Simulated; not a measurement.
# SnSb: geometry relaxation

SnSb (R-3m, 2 atoms in the cell), computed with DFT PBE, scalar-relativistic, plane waves, PAW, no spin polarisation.

The structure derives from an entry of the Crystallography Open Database. Figures and captions count atoms from 1; the log counts them from 0 in places.

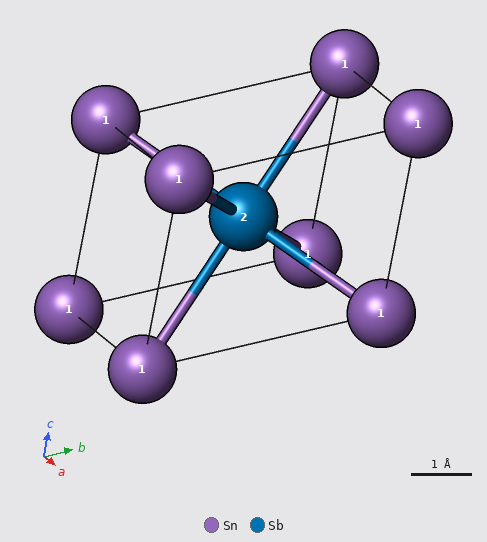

*The input geometry (ball-and-stick view of the reduced cell, seen slightly off an axis; atoms are numbered from 1 in the order of the input). An atom can appear more than once, as a periodic image.*

Near neighbours in the periodic cell (some may lie outside the picture): Sn has 6 Sb at 3.06 Å; Sb has 6 Sn at 3.06 Å.

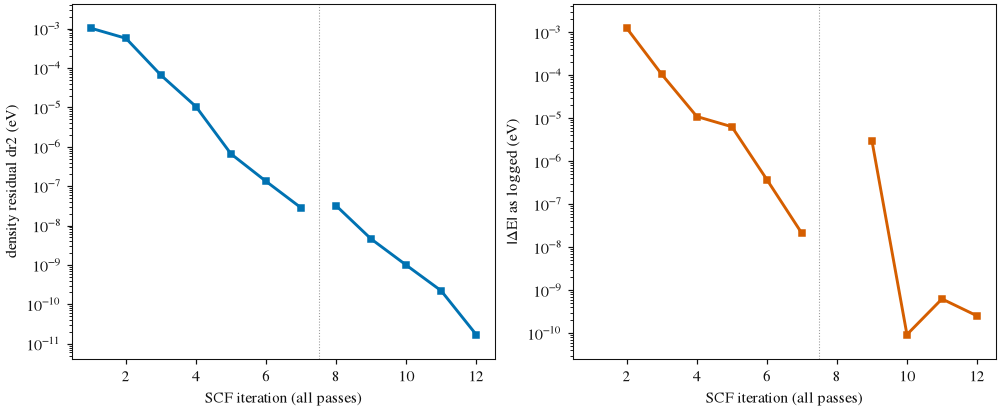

*Convergence of the self-consistent field: density residual dr2 and size of the energy change against the SCF iteration. The dotted lines part the SCF passes of the relaxation: geometry steps, rejected trials and re-solves on a re-selected basis.*

The passes take 7 and 5 iterations.

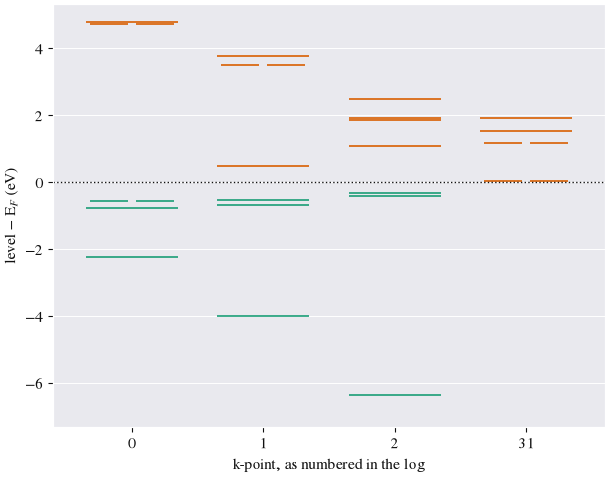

*Kohn–Sham levels near the Fermi level (dotted) at the few k-points that the log prints; levels within 0.02 eV of each other stand side by side.*

The system is metallic on the full mesh.

The input that produced these results follows, with the program's output.

**Input**
```yaml
crystal:
  lattice:
    - [2.1534136937, 1.2432739757, 3.573747192]
    - [-2.1534136937, 1.2432739757, 3.573747192]
    - [0.0, -2.4865479514, 3.573747192]
  atoms:
    - { symbol: Sn, position: [0.0, 0.0, 0.0] }
    - { symbol: Sb, position: [0.5, 0.5, 0.5] }
basis:
  ecutwfc: 420
  ecutrho_ratio: 4
kpoints:
  mp_grid: { grid: [6, 6, 6] }
hamiltonian:
  xc: pbe
scf:
  occupations: { method: gaussian, width: 0.05 }
output:
  forces: true
  stress: true
  eigenvalues: true
relax:
  f_tol: 0.015
  max_steps: 40
  cell: { stress_tol: 0.15, fix: [volume] }
```

Launched with:
```bash
dft run input.yaml --threads 4 --pin off --max-ram 8192MiB --backend cpu --events-out ev --progress --plain --runs-dir out
```

**Output**
```
Engine: dft, aarch64-unknown-linux-gnu
Pseudopotentials: kind: paw
Pseudopotential: Sn, paw, valence charge 14, recommended cutoff 420 eV (normal), Sn.paw
Pseudopotential: Sb, paw, valence charge 15, recommended cutoff 420 eV (normal), Sb.paw
Functional definition: PBE
  parameter kappa = 0.804
  parameter beta = 0.06672455060314922
  exchange = pbe_x(kappa = kappa, mu = beta*pi^2/3)
  correlation = pbe_c(beta = beta)
Crystal: 2 atoms, lattice volume = 57.408 Å³
Basis set: ecut = 420 eV, 1115 PW (Γ), exchange–correlation on 60×60×60 points (8 copies of the dense FFT grid, shifted against one another)
Bands: 19, of which v1, the nominal top of the filled ones, is band 15 counted from 1 (14 counted from 0)
Symmetry: 12 space group operations
Space group: R-3m (ITA 166), of the structure as read, at distance tolerance 3.9e-5 Å
k-points: 32 of 216
Non-local potential: Sn, projectors of the file, l = 0: 2, l = 1: 2, l = 2: 2, l = 3: 2
Non-local potential: Sb, projectors of the file, l = 0: 2, l = 1: 2, l = 2: 2, l = 3: 2
PAW form: soft (Blöchl's): semilocal exchange-correlation on the pseudo side does not see the compensation charge
PAW one-centre angular grid: Sn, 590 points (default); XC on 64 Gauss nodes
PAW one-centre angular grid: Sb, 590 points (default); XC on 64 Gauss nodes
Initial density: superposition of atomic densities (neutral atoms: chi_scale 0, normalization atom), corrected by the library's trained network
Initial wavefunctions: pseudopotential atomic-orbital guess
Functional: x = pbe(κ = 0.804, μ = 0.2195149727645171), c = pbe(β = 0.06672455060314922)
SCF iter   1: F=—  HF=-12508.685043 eV  |F-HF|=—  |Δ(HF+E_count)|=         —  Δρ=1.20e-3  dr2=1.03e-3  ethr=1.77e-3  ⟨swp⟩=6.5  Hψ=3227  notcnv=0
preconditioner: auto → Kerker (q_TF=auto, 2.435 Å⁻¹)  [metal: Δε(μ)=0.007 eV  Ē_g=17.662 eV  σ=0.050 eV  W_gap=0.08  n_scr=14 (ndim 8)  ℏωp=21.4 eV  f_vac=0.000  D(μ)=1.90/eV (n_scr^D=14)]
SCF iter   2: F=—  HF=-12508.683790 eV  |F-HF|=—  |Δ(HF+E_count)|=   1.25e-3  Δρ=7.32e-4  dr2=5.70e-4  ethr=3.56e-6  ⟨swp⟩=2.2  Hψ=1339  notcnv=0
SCF iter   3: F=—  HF=-12508.683685 eV  |F-HF|=—  |Δ(HF+E_count)|=   1.05e-4  Δρ=3.30e-4  dr2=6.59e-5  ethr=1.97e-6  ⟨swp⟩=2.2  Hψ=1051  notcnv=0
SCF iter   4: F=—  HF=-12508.683674 eV  |F-HF|=—  |Δ(HF+E_count)|=   1.10e-5  Δρ=1.73e-4  dr2=1.05e-5  ethr=2.27e-7  ⟨swp⟩=2.0  Hψ=722  notcnv=0
SCF iter   5: F=—  HF=-12508.683667 eV  |F-HF|=—  |Δ(HF+E_count)|=   6.36e-6  Δρ=2.73e-5  dr2=6.61e-7  ethr=3.61e-8  ⟨swp⟩=2.0  Hψ=1052  notcnv=0
SCF iter   6: F=—  HF=-12508.683668 eV  |F-HF|=—  |Δ(HF+E_count)|=   3.75e-7  Δρ=1.82e-5  dr2=1.33e-7  ethr=2.28e-9  ⟨swp⟩=2.0  Hψ=1032  notcnv=0
SCF iter   7: F=-12508.683668 eV  HF=-12508.683668 eV  |F-HF|=2.82e-8  |Δ(HF+E_count)|=   2.10e-8  Δρ=8.53e-6  dr2=2.83e-8  ethr=3.45e-10  ⟨swp⟩=5.9  Hψ=2182  notcnv=0
SCF 1 converged in 7 iterations: F = -12508.683668 eV  dr2 = 2.83e-8
  greatest PAW one-centre occupation: 0.996 electrons in one spin orbital (limit 2), on the Sb atom at site 1 (counted from 0), in its partial waves of l = 2
relax step   1: F+E_penalty+E_count = -12508.68366779 eV  Δ(F+E_penalty+E_count) = +0.000e0 eV  max|allowed force component| = 9.466e-30 eV/Å  Δτ_max = 0.0000 Å  P = +1.658 GPa  Ω = 57.408 Å³  fix = [volume]  reactions: volume +1.658 GPa  (7 SCF iters, dr2 threshold 1.00e-7 eV, accepted)
Initial density: handed on by an earlier stage of this run
Initial wavefunctions: pseudopotential atomic-orbital guess (no wavefunctions were taken with the density)
iter 1 solved again at ethr=2.82e-7 eV; its pass at ethr=3.10e-3 eV (dr2=8.18e-5 eV) is discarded
SCF iter   1: F=—  HF=-12508.683665 eV  |F-HF|=—  |Δ(HF+E_count)|=         —  Δρ=9.35e-6  dr2=3.21e-8  ethr=2.82e-7  ⟨swp⟩=2.8  Hψ=4724  notcnv=0
eigensolver tolerance schedule: the retry pair's looser diagonalisation over-reported the residual by 2547.54 of it (diagonalisation noise at 0.30 of the residual, at the tolerance the schedule requests for it); recorded, not acted on — ethr = c·dr2/N_el stays at c = 1.0e-1
preconditioner: auto → Kerker (q_TF=auto, 2.435 Å⁻¹)  [metal: Δε(μ)=0.014 eV  Ē_g=17.663 eV  σ=0.050 eV  W_gap=0.16  n_scr=14 (ndim 8)  ℏωp=21.4 eV  f_vac=0.000  D(μ)=1.91/eV (n_scr^D=14)]
SCF iter   2: F=—  HF=-12508.683668 eV  |F-HF|=—  |Δ(HF+E_count)|=   3.01e-6  Δρ=3.11e-6  dr2=4.58e-9  ethr=1.11e-10  ⟨swp⟩=2.9  Hψ=1213  notcnv=0
SCF iter   3: F=—  HF=-12508.683668 eV  |F-HF|=—  |Δ(HF+E_count)|=  9.28e-11  Δρ=1.17e-6  dr2=9.97e-10  ethr=1.58e-11  ⟨swp⟩=2.1  Hψ=1039  notcnv=0
SCF iter   4: F=—  HF=-12508.683668 eV  |F-HF|=—  |Δ(HF+E_count)|=  6.26e-10  Δρ=4.95e-7  dr2=2.22e-10  ethr=3.44e-12  ⟨swp⟩=2.8  Hψ=997  notcnv=0
SCF iter   5: F=-12508.683668 eV  HF=-12508.683668 eV  |F-HF|=7.28e-12  |Δ(HF+E_count)|=  2.53e-10  Δρ=1.70e-7  dr2=1.71e-11  ethr=1.00e-12  ⟨swp⟩=5.0  Hψ=1981  notcnv=0
SCF 2 converged in 5 iterations: F = -12508.683668 eV  dr2 = 1.71e-11
relax step   2: F+E_penalty+E_count = -12508.68366780 eV  Δ(F+E_penalty+E_count) = -1.650e-8 eV  max|allowed force component| = 1.788e-29 eV/Å  Δτ_max = 0.0000 Å  P = +1.658 GPa  Ω = 57.408 Å³  fix = [volume]  reactions: volume +1.658 GPa  stress off target by 1.35e-1 GPa on what of the cell is left free  SCF on the basis re-selected at this cell (its energy is not comparable with the rows above)  (5 SCF iters)
basis re-selected at this cell: Δ(F+E_penalty+E_count) = -1.650e-8 eV, ΔP = -0.000 GPa vs the last step (what re-selecting the basis moved, of the pressure what is left beyond the Pulay correction that the steps carried, after the strain that the cell walked since its last selection, with what the two solves' SCF thresholds leave and, on support functions, any second-order correction that the steps lacked; it is no measure of the basis error at this ecutwfc). This SCF's stress stands 1.35e-1 GPa from its target on what of the cell is left free (relax.cell.stress_tol is 1.50e-1 GPa) and its largest allowed force component is 1.79e-29 eV/Å (relax.f_tol is 1.50e-2 eV/Å): within both
SCF converged after 5 iterations
Free energy (F): -12508.683668 eV
Harris-Foulkes:  -12508.683668 eV  (|F-HF|=7.28e-12)
Internal energy: -12508.681281 eV  (E = F + TS)
E sigma→0 (E₀):  -12508.682474 eV
Entropy (-TS):   -0.002387 eV (-1.194 meV/atom)
Fermi energy:    9.957231 eV
--- Per-component energies (eV) ---
  E_band       = -252.181649
  E_kinetic    = 393.667997
  E_local      = -2450.384361  (includes V_loc(G=0)·N_el)
  E_nonlocal   = 330.228567
  E_hartree    = 1258.528987
  E_xc         = -521.064448
  E_vxc        = -192.406378  (∫ρ·V_xc dr)
  E_paw        = -8712.030145  (= ΣΔE_a)
  E_vpaw       = -850.345415  (= ΣTr[D̂ρ^β])
  E_aug_tail   = -0.000002  (compensation charges beyond the density's cutoff)
  E_ewald      = -2807.627876
  E_smearing   = -0.002387  (= −TS)
  E_closure    = -0.000000  (closes the sum)
  Σ components = -12508.683668   (vs F -12508.683668, Δ=0.00e0)
--- Forces (eV/Å), atoms counted from 1 ---
  atom   1  Sn     0.00000000     0.00000000     0.00000000
  atom   2  Sb     0.00000000     0.00000000    -0.00000000
  max |Σ_I F_I| component: 3.16e-29 eV/Å
--- Stress (GPa, compression-positive) ---
        1.725679       0.000000      -0.000000
       -0.000000       1.725679       0.000000
        0.000000       0.000000       1.523817
  P = ⅓ Tr σ = 1.6584 GPa (16.584 kbar)
--- Band table (eV; the first three rows and the last of 32) ---
  k-point 0: bands = ["-18.7084", "-18.7084", "-18.6973", "-18.6973", "-18.6959", "-11.2961", "-11.2961", "-11.2865", "-11.2865", "-11.2855", "-1.6250", "7.7393", "9.1989", "9.3933", "9.3933", "14.6877", "14.6877", "14.7509", "15.4142"]
  k-point 1: bands = ["-18.7078", "-18.7076", "-18.6968", "-18.6965", "-18.6951", "-11.2994", "-11.2987", "-11.2862", "-11.2848", "-11.2836", "-1.3104", "5.9586", "9.2775", "9.4311", "10.4475", "13.4585", "13.4654", "13.7352", "15.5056"]
  k-point 2: bands = ["-18.7069", "-18.7063", "-18.6960", "-18.6947", "-18.6932", "-11.3064", "-11.3052", "-11.2859", "-11.2803", "-11.2791", "-0.4000", "3.5941", "9.5351", "9.6460", "11.0438", "11.8261", "11.8664", "12.4364", "17.0179"]
  k-point 31: bands = ["-18.7064", "-18.7064", "-18.6942", "-18.6936", "-18.6936", "-11.3096", "-11.3096", "-11.2843", "-11.2783", "-11.2783", "0.5302", "2.0052", "10.0094", "10.0094", "11.1248", "11.1248", "11.5043", "11.8688", "19.4562"]
--- Relaxed structure (1 steps of the walk, 1 accepted, 1 SCFs on fresh bases) ---
  F+E_penalty+E_count = -12508.68366780 eV   max|allowed force component| = 1.788e-29 eV/Å   (the final SCF, on the basis selected at the relaxed cell)
  cell:  # Å, volume = 57.4076 Å³
    - [2.153413693670277, 1.2432739757171607, 3.573747192]
    - [-2.153413693670277, 1.2432739757171607, 3.573747192]
    - [0.0, -2.4865479514343214, 3.573747192]
  atoms:
    - { symbol: Sn, position: [0.0, 0.0, 0.0] }
    - { symbol: Sb, position: [0.5, 0.5, 0.5] }
```

**Trajectory as extended XYZ (Å, eV, eV/Å), 2 frames, from step=1 to step=2**
```
2
Lattice="2.1534 1.2433 3.5737 -2.1534 1.2433 3.5737 0.0000 -2.4865 3.5737" Properties=species:S:1:pos:R:3:forces:R:3 step=1 energy=-12508.68367 pressure_GPa=1.66
Sn    0.0000    0.0000    0.0000    0.0000   0.0000   0.0000
Sb    0.0000    0.0000    5.3606    0.0000   0.0000   0.0000
2
Lattice="2.1534 1.2433 3.5737 -2.1534 1.2433 3.5737 0.0000 -2.4865 3.5737" Properties=species:S:1:pos:R:3:forces:R:3 step=2 energy=-12508.68367 pressure_GPa=1.66
Sn    0.0000    0.0000    0.0000    0.0000   0.0000   0.0000
Sb    0.0000    0.0000    5.3606    0.0000   0.0000   0.0000
```

**Key numbers**

| quantity | value |
| --- | --- |
| outcome | converged |
| space group (tolerance 0.01 Å) | R-3m (166) |
| electrons treated | 29 |
| free energy | −12508.6837 eV |
| Fermi energy | 9.957 eV |
| gap on the k-point mesh | none (metallic) |
| pressure | 1.66 GPa |
| final volume | 57.41 Å³ |
| largest force (length of the vector) at the end | under 0.001 eV/Å |
| final cell | a = 4.354 Å, b = 4.354 Å, c = 4.354 Å, α = 59.29°, β = 59.29°, γ = 59.29° |
| hardware | 4 threads of Arm Neoverse V2, 24 GiB of memory available, shared host |
| wall time | 1.3 s (CPU time 4.4 s) |
| peak memory | 0.37 GiB |
